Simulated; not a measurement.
Single-point calculation, with input and output: W$_{5}$Si$_{3}$

- system: W$_{5}$Si$_{3}$ (I4/mcm, 16 atoms in the cell)
- method: DFT PBE, scalar-relativistic, plane waves, PAW, no spin polarisation

The structure derives from a Materials Project entry. Figures and captions count atoms from 1; the log counts them from 0 in places.

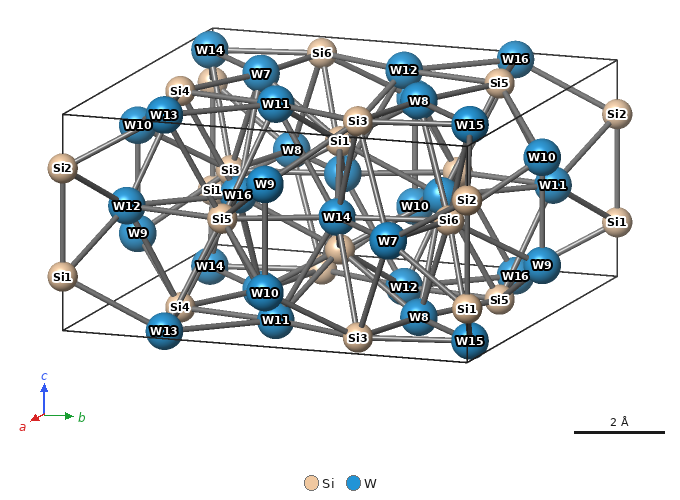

*The input geometry (ball-and-stick view of the cell 2 times as large as that of the calculation, set on its symmetry axes, seen slightly off an axis; atoms are numbered from 1 in the order of the input). An atom can appear more than once, as a periodic image.*

**Key numbers**

| quantity | value |
| --- | --- |
| outcome | converged |
| space group (tolerance 0.01 Å) | I4/mcm (140) |
| electrons treated | 164 |
| free energy | −107665.7315 eV |
| Fermi energy | 20.063 eV |
| gap on the k-point mesh | none (metallic) |
| pressure | 4.25 GPa |
| largest force (length of the vector) | 0.052 eV/Å |
| hardware | 4 threads of Intel Xeon @ 2.50GHz (Skylake/Cascade Lake), 189 GiB of memory available, shared host |
| wall time | 13 s (CPU time 43 s) |
| peak memory | 0.94 GiB |

**Notes**

Spin–orbit coupling is left out, which matters for W.

**The input**
```yaml
crystal:
  lattice:
    - [-4.8154486308, 4.8154486308, 2.470454183]
    - [4.8154486308, -4.8154486308, 2.470454183]
    - [4.8154486308, 4.8154486308, -2.470454183]
  atoms:
    - { symbol: Si, position: [0.25, 0.25, 0.0] }
    - { symbol: Si, position: [0.75, 0.75, 0.0] }
    - { symbol: Si, position: [0.66777202, 0.83222798, 0.5] }
    - { symbol: Si, position: [0.16777202, 0.66777202, 0.83554403] }
    - { symbol: Si, position: [0.83222798, 0.33222798, 0.16445597] }
    - { symbol: Si, position: [0.33222798, 0.16777202, 0.5] }
    - { symbol: W, position: [0.27665031, 0.42409474, 0.70074505] }
    - { symbol: W, position: [0.72334969, 0.57590526, 0.29925495] }
    - { symbol: W, position: [0.25, 0.75, 0.5] }
    - { symbol: W, position: [0.75, 0.25, 0.5] }
    - { symbol: W, position: [0.42409474, 0.72334969, 0.14744443] }
    - { symbol: W, position: [0.57590526, 0.27665031, 0.85255557] }
    - { symbol: W, position: [0.22334969, 0.92409474, 0.14744443] }
    - { symbol: W, position: [0.07590526, 0.22334969, 0.29925495] }
    - { symbol: W, position: [0.92409474, 0.77665031, 0.70074505] }
    - { symbol: W, position: [0.77665031, 0.07590526, 0.85255557] }
basis:
  ecutwfc: 420
kpoints:
  mp_grid: { grid: [4, 4, 4] }
hamiltonian:
  xc: pbe
scf:
  occupations: { method: gaussian, width: 0.1 }
output:
  forces: true
  stress: true
  eigenvalues: true
```

Launched with:
```bash
dft run input.yaml --threads 4 --pin off --max-ram 10240MiB --backend cpu --events-out ev --progress --plain --runs-dir out
```

**Output**
```
Engine: dft, x86_64-unknown-linux-gnu
Pseudopotentials: kind: paw
Pseudopotential: Si, paw, valence charge 4, recommended cutoff 420 eV (normal), Si.paw
Pseudopotential: W, paw, valence charge 14, recommended cutoff 420 eV (normal), W.paw
Functional definition: PBE
  parameter kappa = 0.804
  parameter beta = 0.06672455060314922
  exchange = pbe_x(kappa = kappa, mu = beta*pi^2/3)
  correlation = pbe_c(beta = beta)
Crystal: 16 atoms, lattice volume = 229.145 Å³
Basis set: ecut = 420 eV, 4413 PW (Γ), exchange–correlation on 100×100×100 points (8 copies of the dense FFT grid, shifted against one another)
Bands: 99, of which v1, the nominal top of the filled ones, is band 82 counted from 1 (81 counted from 0)
Symmetry: 16 space group operations
Space group: I4/mcm (ITA 140), of the structure as read, at distance tolerance 6.1e-5 Å
k-points: 13 of 64
Non-local potential: Si, projectors of the file, l = 0: 2, l = 1: 2, l = 2: 2
Non-local potential: W, projectors of the file, l = 0: 3, l = 1: 2, l = 2: 2, l = 3: 1
PAW form: soft (Blöchl's): semilocal exchange-correlation on the pseudo side does not see the compensation charge
PAW one-centre angular grid: Si, 110 points (default); XC on 64 Gauss nodes
PAW one-centre angular grid: W, 590 points (default); XC on 64 Gauss nodes
Initial density: superposition of atomic densities (neutral atoms: chi_scale 0, normalization atom), corrected by the library's trained network
Initial wavefunctions: pseudopotential atomic-orbital guess
Functional: x = pbe(κ = 0.804, μ = 0.2195149727645171), c = pbe(β = 0.06672455060314922)
SCF iter   1: F=—  HF=-107665.757880 eV  |F-HF|=—  |Δ(HF+E_count)|=         —  Δρ=6.72e-3  dr2=1.47e-1  ethr=1.77e-3  ⟨swp⟩=6.4  Hψ=5189  notcnv=0
preconditioner: auto → Kerker (q_TF=auto, 2.580 Å⁻¹)  [metal: Δε(μ)=0.038 eV  Ē_g=6.134 eV  σ=0.100 eV  W_gap=0.21  n_scr=54 (ndim 8)  ℏωp=22.5 eV  f_vac=0.000  D(μ)=9.22/eV (n_scr^D=74)]
SCF iter   2: F=—  HF=-107665.738560 eV  |F-HF|=—  |Δ(HF+E_count)|=   1.93e-2  Δρ=3.77e-3  dr2=4.51e-2  ethr=8.94e-5  ⟨swp⟩=1.2  Hψ=1489  notcnv=0  defer=1
SCF iter   3: F=—  HF=-107665.731387 eV  |F-HF|=—  |Δ(HF+E_count)|=   7.17e-3  Δρ=4.65e-4  dr2=5.50e-4  ethr=2.75e-5  ⟨swp⟩=2.0  Hψ=1602  notcnv=0  defer=1
SCF iter   4: F=—  HF=-107665.731310 eV  |F-HF|=—  |Δ(HF+E_count)|=   7.69e-5  Δρ=1.08e-4  dr2=4.12e-5  ethr=3.35e-7  ⟨swp⟩=2.0  Hψ=1735  notcnv=0  defer=1
SCF iter   5: F=—  HF=-107665.731471 eV  |F-HF|=—  |Δ(HF+E_count)|=   1.61e-4  Δρ=2.13e-5  dr2=1.54e-6  ethr=2.51e-8  ⟨swp⟩=2.0  Hψ=1591  notcnv=0  defer=1
SCF iter   6: F=—  HF=-107665.731471 eV  |F-HF|=—  |Δ(HF+E_count)|=   2.00e-7  Δρ=4.00e-6  dr2=1.06e-7  ethr=6.10e-11  ⟨swp⟩=11.2  Hψ=6004  notcnv=0
SCF iter   7: F=-107665.731471 eV  HF=-107665.731471 eV  |F-HF|=1.27e-9  |Δ(HF+E_count)|=   1.54e-8  Δρ=8.13e-7  dr2=2.05e-9  ethr=6.10e-11  ⟨swp⟩=4.0  Hψ=3771  notcnv=0
SCF 1 converged in 7 iterations: F = -107665.731471 eV  dr2 = 2.05e-9
  greatest PAW one-centre occupation: 1.000 electrons in one spin orbital (limit 2), on the W atom at site 15 (counted from 0), in its partial waves of l = 0
```

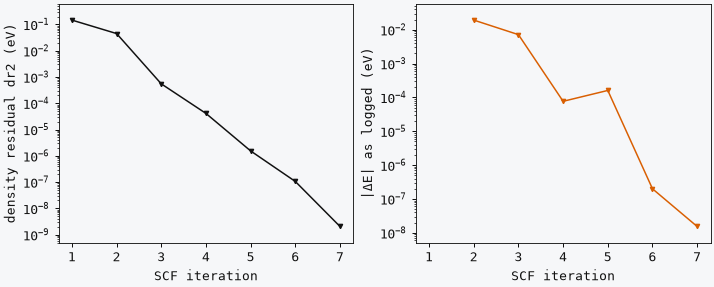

*Convergence of the self-consistent field: density residual dr2 and size of the energy change against the SCF iteration.*

The residual falls at every step.

```
SCF converged after 7 iterations
Free energy (F): -107665.731471 eV
Harris-Foulkes:  -107665.731471 eV  (|F-HF|=1.27e-9)
Internal energy: -107665.683996 eV  (E = F + TS)
E sigma→0 (E₀):  -107665.707733 eV
Entropy (-TS):   -0.047475 eV (-2.967 meV/atom)
Fermi energy:    20.062686 eV
--- Per-component energies (eV) ---
  E_band       = -887.945001
  E_kinetic    = 4791.298168
  E_local      = -7648.263696  (includes V_loc(G=0)·N_el)
  E_nonlocal   = 158.749727
  E_hartree    = 2886.987529
  E_xc         = -3018.749723
  E_vxc        = -2693.159430  (∫ρ·V_xc dr)
  E_paw        = -88705.480571  (= ΣΔE_a)
  E_vpaw       = -1270.542135  (= ΣTr[D̂ρ^β])
  E_aug_tail   = -0.000583  (compensation charges beyond the density's cutoff)
  E_ewald      = -16130.224847
  E_smearing   = -0.047475  (= −TS)
  E_closure    = -0.000000  (closes the sum)
  Σ components = -107665.731471   (vs F -107665.731471, Δ=0.00e0)
--- Forces (eV/Å), atoms counted from 1 ---
  atom   1  Si    -0.00000000     0.00000000     0.00000000
  atom   2  Si     0.00000000    -0.00000000     0.00000000
  atom   3  Si    -0.00442892     0.00442892     0.00000000
  atom   4  Si     0.00442892     0.00442892     0.00000000
  atom   5  Si    -0.00442892    -0.00442892     0.00000000
  atom   6  Si     0.00442892    -0.00442892     0.00000000
  atom   7  W      0.00195324    -0.05187011     0.00000000
  atom   8  W     -0.00195324     0.05187011     0.00000000
  atom   9  W     -0.00000000    -0.00000000     0.00000000
  atom  10  W     -0.00000000     0.00000000     0.00000000
  atom  11  W      0.05187011     0.00195324    -0.00000000
  atom  12  W     -0.05187011    -0.00195324     0.00000000
  atom  13  W      0.00195324     0.05187011    -0.00000000
  atom  14  W      0.05187011    -0.00195324     0.00000000
  atom  15  W     -0.05187011     0.00195324    -0.00000000
  atom  16  W     -0.00195324    -0.05187011    -0.00000000
  max |Σ_I F_I| component: 1.39e-17 eV/Å
--- Stress (GPa, compression-positive) ---
        4.287909       0.000000      -0.000000
        0.000000       4.287909      -0.000000
        0.000000       0.000000       4.167003
  P = ⅓ Tr σ = 4.2476 GPa (42.476 kbar)
--- Band table (eV; the first three rows and the last of 13) ---
  k-point 0: bands = ["-54.1881", "-54.1633", "-54.1633", "-54.1423", "-54.1373", "-54.1282", "-54.1235", "-54.1235", "-54.1112", "-53.9294", "-19.5596", "-18.7383", "-18.7379", "-18.7346", "-18.7346", "-18.7314", "-18.7314", "-18.6482", "-18.5848", "-18.5624", "-18.5624", "-18.5118", "-18.4719", "-18.4681", "-18.4147", "-18.4147", "-18.3326", "-18.3034", "-18.3034", "-18.3014", "-18.2614", "-18.2614", "-18.2504", "-18.1786", "-18.1786", "-18.1752", "-18.1652", "-18.1652", "-18.1417", "-17.3927", "7.1551", "9.3783", "10.4417", "10.6888", "10.6888", "12.5451", "12.6479", "12.6479", "12.8488", "13.0715", "14.4446", "14.4890", "14.7381", "14.7381", "14.9356", "14.9574", "15.0088", "15.0088", "15.6141", "15.6141", "15.7288", "15.7288", "15.8873", "16.0675", "16.1531", "16.4001", "16.5488", "16.5488", "17.0729", "17.0825", "17.4638", "17.4638", "17.5911", "17.7914", "17.9091", "18.5526", "18.5526", "19.2778", "19.5766", "19.5766", "20.3512", "20.4095", "20.4095", "20.5651", "21.0190", "21.1848", "21.1848", "21.2842", "21.3155", "21.8556", "22.1895", "22.4920", "22.4920", "22.5099", "22.5444", "22.6837", "22.6837", "23.0470", "23.1007"]
  k-point 1: bands = ["-54.1856", "-54.1674", "-54.1616", "-54.1418", "-54.1414", "-54.1277", "-54.1228", "-54.1211", "-54.1112", "-53.9294", "-19.5595", "-18.7697", "-18.7630", "-18.7300", "-18.7208", "-18.6948", "-18.6939", "-18.6478", "-18.6037", "-18.5901", "-18.5630", "-18.5143", "-18.4716", "-18.4661", "-18.4098", "-18.4031", "-18.3348", "-18.3177", "-18.2951", "-18.2926", "-18.2826", "-18.2500", "-18.2362", "-18.2010", "-18.1787", "-18.1758", "-18.1733", "-18.1524", "-18.1346", "-17.3927", "7.3720", "9.1280", "10.0343", "10.7419", "10.8173", "12.3887", "12.4945", "12.8615", "13.0609", "13.2168", "14.1930", "14.4319", "14.5434", "14.8079", "14.8876", "14.9708", "15.1771", "15.3080", "15.4251", "15.6033", "15.7713", "15.7719", "15.8628", "15.9105", "16.4289", "16.4560", "16.6685", "17.0735", "17.0803", "17.3956", "17.4548", "17.4601", "17.5978", "17.8800", "18.0790", "18.3138", "18.6081", "19.0689", "19.3197", "19.6199", "19.9632", "20.2031", "20.4476", "20.5720", "20.6681", "20.6929", "21.1613", "21.3550", "21.5606", "21.7863", "21.8220", "22.0353", "22.2137", "22.3189", "22.5363", "22.6963", "22.9195", "23.0172", "23.1394"]
  k-point 2: bands = ["-54.1813", "-54.1730", "-54.1592", "-54.1456", "-54.1416", "-54.1273", "-54.1222", "-54.1194", "-54.1111", "-53.9294", "-19.5594", "-18.7831", "-18.7624", "-18.7285", "-18.7054", "-18.6838", "-18.6763", "-18.6474", "-18.6096", "-18.6085", "-18.5878", "-18.5055", "-18.4799", "-18.4605", "-18.3973", "-18.3833", "-18.3420", "-18.3303", "-18.3024", "-18.2948", "-18.2835", "-18.2423", "-18.2311", "-18.2144", "-18.1800", "-18.1788", "-18.1682", "-18.1493", "-18.1306", "-17.3928", "7.7277", "8.6362", "9.9481", "10.7875", "10.7915", "12.3344", "12.4473", "12.7837", "12.8745", "14.0554", "14.0736", "14.1450", "14.6852", "14.7021", "14.8648", "14.8665", "15.1250", "15.2262", "15.4360", "15.5926", "15.7957", "15.8288", "15.9514", "16.1426", "16.3372", "16.5674", "17.0563", "17.0690", "17.4365", "17.5099", "17.5195", "17.6465", "17.7828", "17.8748", "17.9198", "18.3424", "18.7200", "19.0283", "19.3030", "19.4541", "19.4782", "19.7502", "20.1827", "20.2989", "20.3451", "20.9230", "21.1463", "21.1559", "21.4266", "21.5953", "21.6174", "21.9529", "22.0164", "22.1863", "22.5555", "22.6419", "22.7458", "23.0911", "23.5235"]
  k-point 12: bands = ["-54.1740", "-54.1689", "-54.1689", "-54.1529", "-54.1414", "-54.1265", "-54.1180", "-54.1180", "-54.1120", "-53.9294", "-19.5592", "-18.7919", "-18.7299", "-18.7299", "-18.7128", "-18.7128", "-18.6431", "-18.6251", "-18.6251", "-18.6166", "-18.5994", "-18.5001", "-18.4794", "-18.4494", "-18.3967", "-18.3967", "-18.3575", "-18.3338", "-18.2845", "-18.2845", "-18.2733", "-18.2733", "-18.2694", "-18.1999", "-18.1687", "-18.1687", "-18.1663", "-18.1663", "-18.1122", "-17.3928", "8.0819", "9.3163", "9.3163", "9.8218", "10.5250", "12.2535", "12.6503", "12.9498", "13.1284", "13.1284", "14.0586", "14.2796", "14.6329", "14.7040", "14.7040", "15.4089", "15.4581", "15.4581", "15.9253", "15.9253", "16.2585", "16.2990", "16.5088", "16.6020", "16.6020", "16.6175", "16.8198", "16.8198", "16.9122", "17.0483", "17.0483", "17.6070", "17.7753", "18.2157", "18.3458", "18.6918", "18.6918", "18.8396", "19.0174", "19.1128", "19.1128", "19.7016", "20.0682", "20.1496", "20.1496", "20.3689", "20.3689", "20.8192", "20.8426", "20.9365", "21.2313", "22.4723", "22.4723", "22.6074", "22.6074", "22.7078", "22.9427", "23.4295", "23.5201"]
```

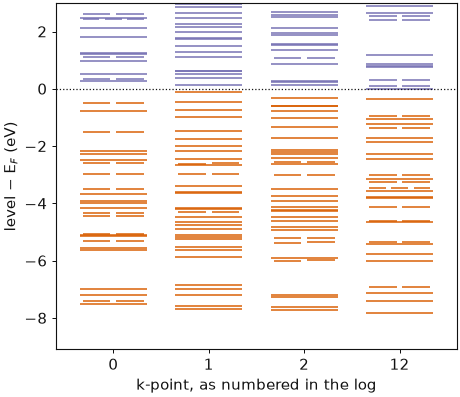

*Kohn–Sham levels near the Fermi level (dotted) at the few k-points that the log prints; levels within 0.02 eV of each other stand side by side.*

The system is metallic on the full mesh.
